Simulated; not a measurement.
## Geometry relaxation, with input and output: W (part 4 of 4)

Continued. System: W (slab, 17 atoms in the cell). Method: DFT PBE+D3(BJ), scalar-relativistic, plane waves, PAW, spin-polarised; cutoff 420 eV, 6×6×1 k-mesh, Gaussian smearing of 0.1 eV, collinear spins. The structure derives from an entry of the Crystallography Open Database. The input holds or restrains some coordinates.

Geometry of the input (Å; fractional positions):
```
5.4724  0.0000  0.0000
-1.8241  5.1594  0.0000
0.0000  0.0000  25.7023
W  0.2500  0.2500  0.3307
W  0.2500  0.7500  0.3307
W  0.7500  0.2500  0.3307
W  0.7500  0.7500  0.3307
W  0.5000  0.5000  0.4176
W  0.5000  0.0000  0.4176
W  -0.0000  0.5000  0.4176
W  0.0000  0.0000  0.4176
W  0.7500  0.7500  0.5050
W  0.7500  0.2500  0.5050
W  0.2500  0.7500  0.5050
W  0.2500  0.2500  0.5050
W  0.0000  0.0000  0.5896
W  -0.0000  0.5000  0.5896
W  0.5000  0.0000  0.5896
W  0.5000  0.5000  0.5896
W  0.0000  0.0000  0.7157
```

**Trajectory as extended XYZ, continued**
```
17
Lattice="5.4724 0.0000 0.0000 -1.8241 5.1594 0.0000 0.0000 0.0000 25.7023" Properties=species:S:1:pos:R:3:forces:R:3 step=9 energy=-176535.10144
W     0.9121    1.2899    8.5000   -0.0415  -0.0586   0.4213
W     0.0000    3.8696    8.5000    0.0214  -0.0151   0.5826
W     3.6483    1.2899    8.5000   -0.0214   0.0151   0.5826
W     2.7362    3.8696    8.5000    0.0415   0.0586   0.4213
W     1.8241    2.5797   10.7341    0.0000   0.0000  -0.6202
W     2.7362    0.0000   10.7341    0.0000   0.0000  -0.3947
W    -0.9121    2.5797   10.7341    0.0000   0.0000  -0.3947
W     0.0000    0.0000   10.7341    0.0000   0.0000  -0.6447
W     2.7044    3.8246   12.9437   -0.0001  -0.0001   0.0487
W     3.6555    1.2847   13.0010    0.0004  -0.0003   0.0188
W    -0.0073    3.8747   13.0010   -0.0004   0.0003   0.0188
W     0.9438    1.3348   12.9437    0.0001   0.0001   0.0487
W     0.0000    0.0000   14.9778    0.0000   0.0000  -0.1197
W    -0.9121    2.5797   15.3171    0.0000   0.0000   0.0038
W     2.7362    0.0000   15.3171    0.0000   0.0000   0.0038
W     1.8241    2.5797   15.2105    0.0000   0.0000  -0.0372
W     0.0000    0.0000   17.2075    0.0000   0.0000   0.0606
17
Lattice="5.4724 0.0000 0.0000 -1.8241 5.1594 0.0000 0.0000 0.0000 25.7023" Properties=species:S:1:pos:R:3:forces:R:3 step=10 energy=-176535.10174
W     0.9121    1.2899    8.5000   -0.0415  -0.0587   0.4222
W     0.0000    3.8696    8.5000    0.0220  -0.0155   0.5822
W     3.6483    1.2899    8.5000   -0.0220   0.0155   0.5822
W     2.7362    3.8696    8.5000    0.0415   0.0587   0.4222
W     1.8241    2.5797   10.7341    0.0000   0.0000  -0.6096
W     2.7362    0.0000   10.7341    0.0000   0.0000  -0.3814
W    -0.9121    2.5797   10.7341    0.0000   0.0000  -0.3814
W     0.0000    0.0000   10.7341    0.0000   0.0000  -0.6350
W     2.7042    3.8243   12.9456   -0.0043  -0.0061  -0.0072
W     3.6556    1.2847   13.0019   -0.0009   0.0006   0.0015
W    -0.0073    3.8747   13.0019    0.0009  -0.0006   0.0015
W     0.9440    1.3351   12.9456    0.0043   0.0061  -0.0072
W     0.0000    0.0000   14.9741    0.0000   0.0000   0.0108
W    -0.9121    2.5797   15.3185    0.0000   0.0000  -0.0019
W     2.7362    0.0000   15.3185    0.0000   0.0000  -0.0019
W     1.8241    2.5797   15.2080    0.0000   0.0000   0.0021
W     0.0000    0.0000   17.2062    0.0000   0.0000   0.0008
```

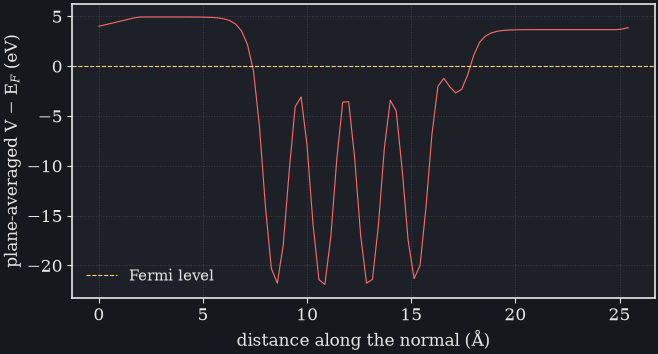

Figure 1. Plane average of the electrostatic potential energy of an electron across the cell, from the Fermi level. The vacuum level lies 3.67 eV above the Fermi level on the upper side and 4.94 eV on the lower.

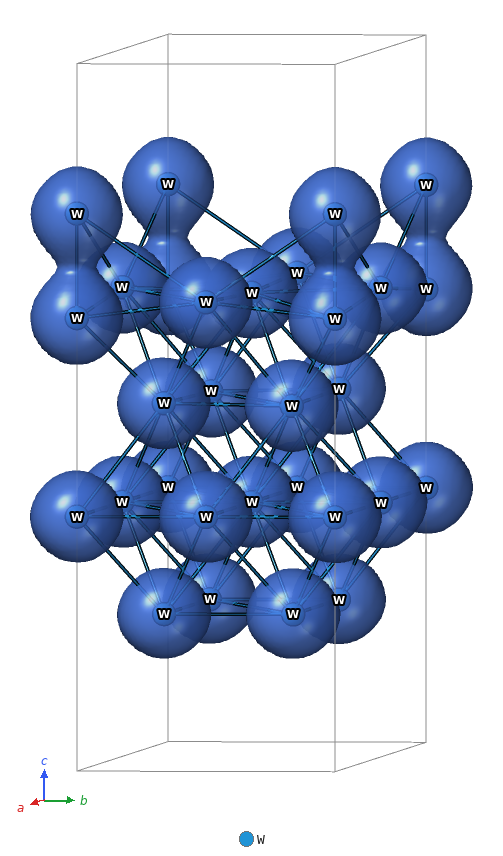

Figure 2. Isosurface of the valence charge density (pseudo) at 0.8 e/Å³ (blue), seen slightly off an axis. Sticks mark near contacts. At this value the density breaks into separate islands; it holds about 65 % of the electrons treated as valence (semicore included). On the grid the lowest density along these lines, outside the cores, is 1.1 e/Å³ (W–W, 2.23 Å). The plotted fields are those of the smooth pseudo-waves, so they aren't physical inside the PAW spheres.

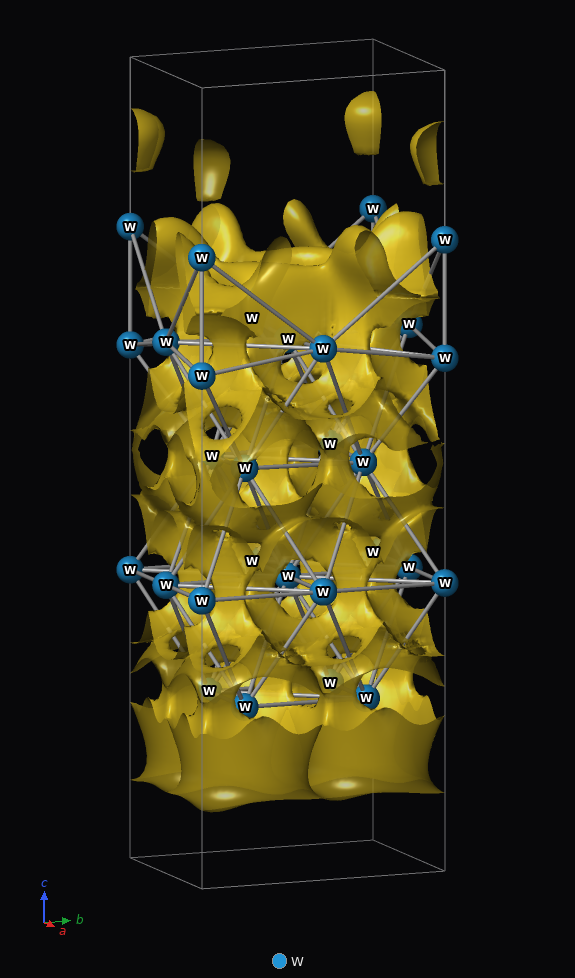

Figure 3. Isosurface of the ELF at 0.4 (yellow), seen slightly off an axis. Core shells and regions of very low density are left out. Sticks mark near contacts. Along the contacts the grid gives the following. W–W (2.23 Å): the ELF is about 0.45 at the midpoint (nearly free electrons, as in a simple metal).

**Key numbers**

```tsv
quantity	value
outcome	converged under the restraints of the input
electrons treated	238
free energy	−176535.1017 eV
work function, top face	3.67 eV
work function, bottom face	4.94 eV
Fermi energy	5.801 eV
gap on the k-point mesh	none (metallic)
net moment of the cell	0.00 μB
integrated absolute moment	0.00 μB
final volume	725.69 Å³
work function (upper face)	3.67 eV
largest force (length of the vector) at the end, held atoms and coordinates included	0.635 eV/Å
hardware	4 threads of Intel Xeon @ 2.90GHz (Ice Lake), 192 GiB of memory available, shared host
wall time	19 min (CPU time 72 min)
peak memory	3.5 GiB
```

**Notes**

The electronic state found may not be the lowest one. Notes on the run: starting moments were lost or changed; the exchange-correlation potential is rough where the density is thin. Spin–orbit coupling is left out, which matters for W.
